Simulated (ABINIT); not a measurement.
**Run report: HgTe, geometry relaxation (part 2 of 2)**

HgTe (F-43m, 2 atoms in the cell); Kohn-Sham DFT of a periodic cell, LDA, PseudoDojo NC SR LDA v0.4.1 standard, no spin polarisation (ABINIT 10.8.3); cutoff 1088.46 eV, 5×5×5 k-mesh, fermi-dirac of 0.05 eV. The structure derives from an entry of the Crystallography Open Database.

Geometry of the input (Å; fractional positions):
```
0.0000  3.2145  3.2145
3.2145  0.0000  3.2145
3.2145  3.2145  0.0000
Hg 0.0000  0.0000  0.0000
Te 0.7500  0.7500  0.7500
```

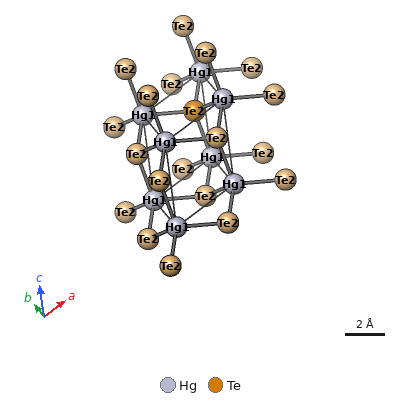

The geometry at step 1 of the log (ball-and-stick view of the cell of the calculation, seen slightly off an axis; neighbours outside the cell are drawn fainter; atoms are numbered from 1 in the order of the input).

The program's output, continued
```
     iter   Etot(hartree)      deltaE(h)  residm     vres2
 ETOT  1  -271.35998566185    -2.714E+02 2.717E-07 1.465E+00
 ETOT  2  -271.36005962082    -7.396E-05 1.345E-07 2.441E-01
 ETOT  3  -271.36009093576    -3.131E-05 8.669E-07 4.388E-02
 ETOT  4  -271.36009407679    -3.141E-06 1.991E-07 1.422E-03
 ETOT  5  -271.36009411706    -4.027E-08 5.805E-08 2.236E-05
 ETOT  6  -271.36009411896    -1.893E-09 5.911E-09 2.097E-07
 ETOT  7  -271.36009411896    -5.400E-12 1.665E-09 9.461E-09
 ETOT  8  -271.36009411898    -1.967E-11 1.191E-09 1.595E-10
 ETOT  9  -271.36009411896     1.586E-11 3.565E-10 6.994E-12
 ETOT 10  -271.36009411897    -1.478E-12 2.797E-10 8.713E-13

 At SCF step   10       vres2   =  8.71E-13 < tolvrs=  1.00E-12 =>converged.

 Cartesian components of stress tensor (hartree/bohr^3)
  sigma(1 1)= -1.03557719E-05  sigma(3 2)=  0.00000000E+00
  sigma(2 2)= -1.03557719E-05  sigma(3 1)=  0.00000000E+00
  sigma(3 3)= -1.03557719E-05  sigma(2 1)=  0.00000000E+00

--- !ResultsGS
iteration_state: {dtset: 1, itime: 2, icycle: 1, }
comment   : Summary of ground state results
lattice_vectors:
- [  0.0000000,   6.0767418,   6.0767418, ]
- [  6.0767418,   0.0000000,   6.0767418, ]
- [  6.0767418,   6.0767418,   0.0000000, ]
lattice_lengths: [   8.59381,    8.59381,    8.59381, ]
lattice_angles: [ 60.000,  60.000,  60.000, ] # degrees, (23, 13, 12)
lattice_volume:   4.4878914E+02
convergence: {deltae: -1.478E-12, res2:  8.713E-13, residm:  2.797E-10, diffor: null, }
etotal    :  -2.71360094E+02
entropy   :   0.00000000E+00
fermie    :   1.75994345E-01
cartesian_stress_tensor: # hartree/bohr^3
- [ -1.03557719E-05,   0.00000000E+00,   0.00000000E+00, ]
- [  0.00000000E+00,  -1.03557719E-05,   0.00000000E+00, ]
- [  0.00000000E+00,   0.00000000E+00,  -1.03557719E-05, ]
pressure_GPa:   3.0468E-01
xred      :
- [  0.0000E+00,   0.0000E+00,   0.0000E+00, Hg]
- [  7.5000E-01,   7.5000E-01,   7.5000E-01, Te]
cartesian_forces: # hartree/bohr
- [  1.03853141E-30,  -3.46177138E-31,  -1.73088569E-30, ]
- [ -1.03853141E-30,   3.46177138E-31,   1.73088569E-30, ]
force_length_stats: {min:   2.04801157E-30, max:   2.04801157E-30, mean:   2.04801157E-30, }
...

 Integrated electronic density in atomic spheres:
 ------------------------------------------------
 Atom  Sphere_radius  Integrated_density
    1        2.00000         16.52688422
    2        2.00000         11.95453504

---OUTPUT-----------------------------------------------------------------------

 Cartesian coordinates (xcart) [bohr]
  0.00000000000000E+00  0.00000000000000E+00  0.00000000000000E+00
  9.11511267587242E+00  9.11511267587242E+00  9.11511267587242E+00
 Reduced coordinates (xred)
  0.00000000000000E+00  0.00000000000000E+00  0.00000000000000E+00
  7.50000000000000E-01  7.50000000000000E-01  7.50000000000000E-01
 Cartesian forces (fcart) [Ha/bohr]; max,rms= 1.73089E-30 1.18242E-30 (free atoms)
  1.03853141472506E-30 -3.46177138241688E-31 -1.73088569120844E-30
 -1.03853141472506E-30  3.46177138241688E-31  1.73088569120844E-30
 Gradient of E wrt nuclear positions in reduced coordinates (gred)
  1.26217744835362E-29  4.20725816117873E-30 -4.20725816117873E-30
 -1.26217744835362E-29 -4.20725816117873E-30  4.20725816117873E-30
 Scale of Primitive Cell (acell) [bohr]
  8.59381064585179E+00  8.59381064585179E+00  8.59381064585179E+00
 Real space primitive translations (rprimd) [bohr]
  0.00000000000000E+00  6.07674178391494E+00  6.07674178391494E+00
  6.07674178391494E+00  0.00000000000000E+00  6.07674178391494E+00
  6.07674178391494E+00  6.07674178391494E+00  0.00000000000000E+00
 Unitary Cell Volume (ucvol) [Bohr^3]=  4.48789144086962E+02
 Angles (23,13,12)= [degrees]
  6.00000000000000E+01  6.00000000000000E+01  6.00000000000000E+01
 Lengths [Bohr]
  8.59381064585179E+00  8.59381064585179E+00  8.59381064585179E+00
 Stress tensor in cartesian coordinates (strten) [Ha/bohr^3]
 -1.03557718997525E-05  0.00000000000000E+00  0.00000000000000E+00
  0.00000000000000E+00 -1.03557718997508E-05  0.00000000000000E+00
  0.00000000000000E+00  0.00000000000000E+00 -1.03557718997543E-05
 Total energy (etotal) [Ha]= -2.71360094118966E+02

 Difference of energy with previous step (new-old):
           Absolute (Ha)=-5.52500E-06
           Relative     =-2.03604E-08

--- Iteration: ( 3/50) Internal Cycle: (1/1)
--------------------------------------------------------------------------------

---SELF-CONSISTENT-FIELD CONVERGENCE--------------------------------------------

--- !BeginCycle
iteration_state: {dtset: 1, itime: 3, icycle: 1, }
solver: {iscf: 7, nstep: 80, nline: 4, wfoptalg: 0, }
tolerances: {tolvrs: 1.00E-12, }
...

     iter   Etot(hartree)      deltaE(h)  residm     vres2
 ETOT  1  -271.35636595088    -2.714E+02 4.768E-06 4.977E+01
 ETOT  2  -271.35889791206    -2.532E-03 4.400E-06 8.565E+00
 ETOT  3  -271.36000710757    -1.109E-03 2.867E-05 1.405E+00
 ETOT  4  -271.36010733334    -1.002E-04 6.523E-06 4.894E-02
 ETOT  5  -271.36010874461    -1.411E-06 1.841E-06 6.819E-04
 ETOT  6  -271.36010879787    -5.326E-08 4.321E-08 7.382E-06
 ETOT  7  -271.36010879852    -6.430E-10 3.065E-08 2.413E-07
 ETOT  8  -271.36010879854    -2.620E-11 1.501E-09 4.638E-09
 ETOT  9  -271.36010879855    -5.002E-12 1.452E-09 2.639E-10
 ETOT 10  -271.36010879855     1.251E-12 7.364E-11 3.622E-11
 ETOT 11  -271.36010879854     6.878E-12 7.329E-11 9.371E-13

 At SCF step   11       vres2   =  9.37E-13 < tolvrs=  1.00E-12 =>converged.

 Cartesian components of stress tensor (hartree/bohr^3)
  sigma(1 1)= -8.46266687E-08  sigma(3 2)=  0.00000000E+00
  sigma(2 2)= -8.46266687E-08  sigma(3 1)=  0.00000000E+00
  sigma(3 3)= -8.46266687E-08  sigma(2 1)=  0.00000000E+00

--- !ResultsGS
iteration_state: {dtset: 1, itime: 3, icycle: 1, }
comment   : Summary of ground state results
lattice_vectors:
- [  0.0000000,   6.0895166,   6.0895166, ]
- [  6.0895166,   0.0000000,   6.0895166, ]
- [  6.0895166,   6.0895166,   0.0000000, ]
lattice_lengths: [   8.61188,    8.61188,    8.61188, ]
lattice_angles: [ 60.000,  60.000,  60.000, ] # degrees, (23, 13, 12)
lattice_volume:   4.5162550E+02
convergence: {deltae:  6.878E-12, res2:  9.371E-13, residm:  7.329E-11, diffor: null, }
etotal    :  -2.71360109E+02
entropy   :   0.00000000E+00
fermie    :   1.73092856E-01
cartesian_stress_tensor: # hartree/bohr^3
- [ -8.46266687E-08,   0.00000000E+00,   0.00000000E+00, ]
- [  0.00000000E+00,  -8.46266687E-08,   0.00000000E+00, ]
- [  0.00000000E+00,   0.00000000E+00,  -8.46266687E-08, ]
pressure_GPa:   2.4898E-03
xred      :
- [ -1.7347E-30,  -1.9274E-31,   1.3492E-30, Hg]
- [  7.5000E-01,   7.5000E-01,   7.5000E-01, Te]
cartesian_forces: # hartree/bohr
- [ -0.00000000E+00,  -0.00000000E+00,  -0.00000000E+00, ]
- [ -0.00000000E+00,  -0.00000000E+00,  -0.00000000E+00, ]
force_length_stats: {min:   0.00000000E+00, max:   0.00000000E+00, mean:   0.00000000E+00, }
...

 Integrated electronic density in atomic spheres:
 ------------------------------------------------
 Atom  Sphere_radius  Integrated_density
    1        2.00000         16.54482028
    2        2.00000         11.93763077

---OUTPUT-----------------------------------------------------------------------

 Cartesian coordinates (xcart) [bohr]
  7.04225364171128E-30 -2.34741788057043E-30 -1.17370894028521E-29
  9.13427489319186E+00  9.13427489319186E+00  9.13427489319186E+00
 Reduced coordinates (xred)
 -1.73468292547888E-30 -1.92742547275432E-31  1.34919783092802E-30
  7.50000000000000E-01  7.50000000000000E-01  7.50000000000000E-01
 Cartesian forces (fcart) [Ha/bohr]; max,rms= 0.00000E+00 0.00000E+00 (free atoms)
 -0.00000000000000E+00 -0.00000000000000E+00 -0.00000000000000E+00
 -0.00000000000000E+00 -0.00000000000000E+00 -0.00000000000000E+00
 Gradient of E wrt nuclear positions in reduced coordinates (gred)
  0.00000000000000E+00  0.00000000000000E+00  0.00000000000000E+00
  0.00000000000000E+00  0.00000000000000E+00  0.00000000000000E+00
 Scale of Primitive Cell (acell) [bohr]
  8.61187695759732E+00  8.61187695759732E+00  8.61187695759732E+00
 Real space primitive translations (rprimd) [bohr]
  0.00000000000000E+00  6.08951659546124E+00  6.08951659546124E+00
  6.08951659546124E+00  0.00000000000000E+00  6.08951659546124E+00
  6.08951659546124E+00  6.08951659546124E+00  0.00000000000000E+00
 Unitary Cell Volume (ucvol) [Bohr^3]=  4.51625495203195E+02
 Angles (23,13,12)= [degrees]
  6.00000000000000E+01  6.00000000000000E+01  6.00000000000000E+01
 Lengths [Bohr]
  8.61187695759732E+00  8.61187695759732E+00  8.61187695759732E+00
 Stress tensor in cartesian coordinates (strten) [Ha/bohr^3]
 -8.46266687403591E-08  0.00000000000000E+00  0.00000000000000E+00
  0.00000000000000E+00 -8.46266687420938E-08  0.00000000000000E+00
  0.00000000000000E+00  0.00000000000000E+00 -8.46266687403591E-08
 Total energy (etotal) [Ha]= -2.71360108798539E+02

 Difference of energy with previous step (new-old):
           Absolute (Ha)=-1.46796E-05
           Relative     =-5.40963E-08

 At Broyd/MD step   3, gradients are converged :
  max grad (force/stress) = 8.4627E-06 < tolmxf= 2.0000E-05 ha/bohr (free atoms)

================================================================================

 ----iterations are completed or convergence reached----

 Mean square residual over all n,k,spin=   36.238E-14; max=  73.286E-12
 reduced coordinates (array xred) for    2 atoms
      -0.000000000000     -0.000000000000      0.000000000000
       0.750000000000      0.750000000000      0.750000000000
 rms dE/dt=  0.0000E+00; max dE/dt=  0.0000E+00; dE/dt below (all hartree)
    1       0.000000000000      0.000000000000      0.000000000000
    2       0.000000000000      0.000000000000      0.000000000000

 cartesian coordinates (angstrom) at end:
    1      0.00000000000000    -0.00000000000000    -0.00000000000000
    2      4.83365010832136     4.83365010832136     4.83365010832136

 cartesian forces (hartree/bohr) at end:
    1     -0.00000000000000    -0.00000000000000    -0.00000000000000
    2     -0.00000000000000    -0.00000000000000    -0.00000000000000
 frms,max,avg= 0.0000000E+00 0.0000000E+00   0.000E+00  0.000E+00  0.000E+00 h/b

 cartesian forces (eV/Angstrom) at end:
    1     -0.00000000000000    -0.00000000000000    -0.00000000000000
    2     -0.00000000000000    -0.00000000000000    -0.00000000000000
 frms,max,avg= 0.0000000E+00 0.0000000E+00   0.000E+00  0.000E+00  0.000E+00 e/A
 length scales=  8.611876957597  8.611876957597  8.611876957597 bohr
              =  4.557209025970  4.557209025969  4.557209025969 angstroms
 Fermi (or HOMO) energy (hartree) =   0.17309   Average Vxc (hartree)=  -0.35826
 Eigenvalues (hartree) for nkpt=  10  k points:
 kpt#   1, nband= 22, wtk=  0.00800, kpt=  0.0000  0.0000  0.0000 (reduced coord)
  -4.06493   -2.16121   -2.16121   -2.16121   -1.17656   -1.17656   -1.17656   -1.17624
  -1.17624   -0.27432   -0.09968   -0.09968   -0.09968   -0.07968   -0.07968    0.13811
   0.17181    0.17181    0.17181    0.32518    0.32518    0.32518
      occupation numbers for kpt#   1
   2.00000    2.00000    2.00000    2.00000    2.00000    2.00000    2.00000    2.00000
   2.00000    2.00000    2.00000    2.00000    2.00000    2.00000    2.00000    2.00000
   1.33504    1.33504    1.33504    0.00000    0.00000    0.00000
 prteigrs : prtvol=0 or 1, do not print more k-points.

--- !EnergyTerms
iteration_state     : {dtset: 1, itime: 3, icycle: 1, }
comment             : Components of total free energy in Hartree
kinetic             :  1.04422631756916E+02
hartree             :  8.19205559583059E+01
xc                  : -5.17204565581280E+01
Ewald energy        : -1.44547949177972E+02
psp_core            :  5.31881825858713E+00
local_psp           : -2.43710291205510E+02
non_local_psp       : -2.30433609489197E+01
internal            : -2.71360051916721E+02
'-kT*entropy'       : -5.68818184459199E-05
total_energy        : -2.71360108798539E+02
total_energy_eV     : -7.38408473226847E+03
band_energy         : -3.37932526416547E+01
...

 Cartesian components of stress tensor (hartree/bohr^3)
  sigma(1 1)= -8.46266687E-08  sigma(3 2)=  0.00000000E+00
  sigma(2 2)= -8.46266687E-08  sigma(3 1)=  0.00000000E+00
  sigma(3 3)= -8.46266687E-08  sigma(2 1)=  0.00000000E+00

-Cartesian components of stress tensor (GPa)         [Pressure=  2.4898E-03 GPa]
- sigma(1 1)= -2.48980255E-03  sigma(3 2)=  0.00000000E+00
- sigma(2 2)= -2.48980255E-03  sigma(3 1)=  0.00000000E+00
- sigma(3 3)= -2.48980255E-03  sigma(2 1)=  0.00000000E+00

== END DATASET(S) ==============================================================
================================================================================

 -outvars: echo values of variables after computation  --------
            acell      8.6118769576E+00  8.6118769576E+00  8.6118769576E+00 Bohr
           etotal     -2.7136010880E+02
            fcart     -0.0000000000E+00 -0.0000000000E+00 -0.0000000000E+00
                      -0.0000000000E+00 -0.0000000000E+00 -0.0000000000E+00
            rprim      0.0000000000E+00  7.0710678119E-01  7.0710678119E-01
                       7.0710678119E-01  0.0000000000E+00  7.0710678119E-01
                       7.0710678119E-01  7.0710678119E-01  0.0000000000E+00
           strten     -8.4626668740E-08 -8.4626668742E-08 -8.4626668740E-08
                       0.0000000000E+00  0.0000000000E+00  0.0000000000E+00
           xangst      3.7266001381E-30 -1.2422000460E-30 -6.2110002301E-30
                       4.8336501083E+00  4.8336501083E+00  4.8336501083E+00
             xred     -1.7346829255E-30 -1.9274254728E-31  1.3491978309E-30
                       7.5000000000E-01  7.5000000000E-01  7.5000000000E-01
 Calculation completed.
```

Trajectory as extended XYZ (Å, eV, eV/Å), 3 frames, from step=0 to step=2
```
2
Lattice="0.0000 3.2145 3.2145 3.2145 0.0000 3.2145 3.2145 3.2145 0.0000" Properties=species:S:1:pos:R:3:forces:R:3 step=0 energy=-7384.08418
Hg    0.0000    0.0000    0.0000    0.0000   0.0000   0.0000
Te    4.8217    4.8217    4.8217    0.0000   0.0000   0.0000
2
Lattice="0.0000 3.2157 3.2157 3.2157 0.0000 3.2157 3.2157 3.2157 0.0000" Properties=species:S:1:pos:R:3:forces:R:3 step=1 energy=-7384.08433
Hg    0.0000    0.0000    0.0000    0.0000   0.0000   0.0000
Te    4.8235    4.8235    4.8235    0.0000   0.0000   0.0000
2
Lattice="0.0000 3.2224 3.2224 3.2224 0.0000 3.2224 3.2224 3.2224 0.0000" Properties=species:S:1:pos:R:3:forces:R:3 step=2 energy=-7384.08473
Hg    0.0000    0.0000    0.0000    0.0000   0.0000   0.0000
Te    4.8336    4.8336    4.8336    0.0000   0.0000   0.0000
```

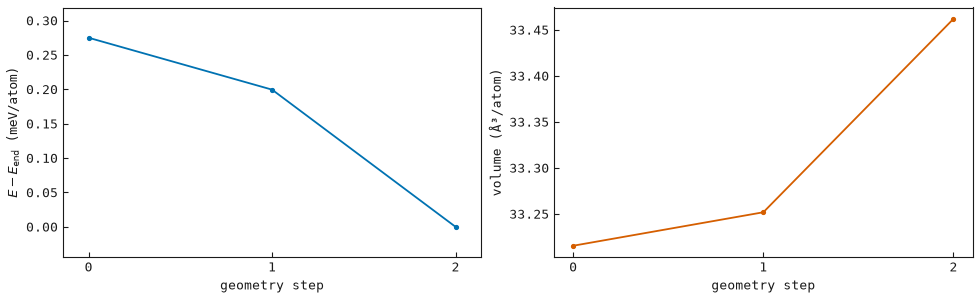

Progress of the relaxation, step by step (steps are counted from 0). After 2 geometry steps the energy has fallen by 0.3 meV per atom. All forces vanish by symmetry, so only the cell relaxes. No atom moves by more than 0.005 Å relative to the cell. The volume changes by +0.7 %, with a = b = c 6.429 → 6.445 Å (+0.2 %). Among the contacts that change: Hg1–Te2 2.784 → 2.791 Å. The space group stays F-43m (No. 216). (Atoms are counted from 1 in the order of the input.)

Command: `mpirun --bind-to none -np 4 abinit run.abi > log 2>&1`.
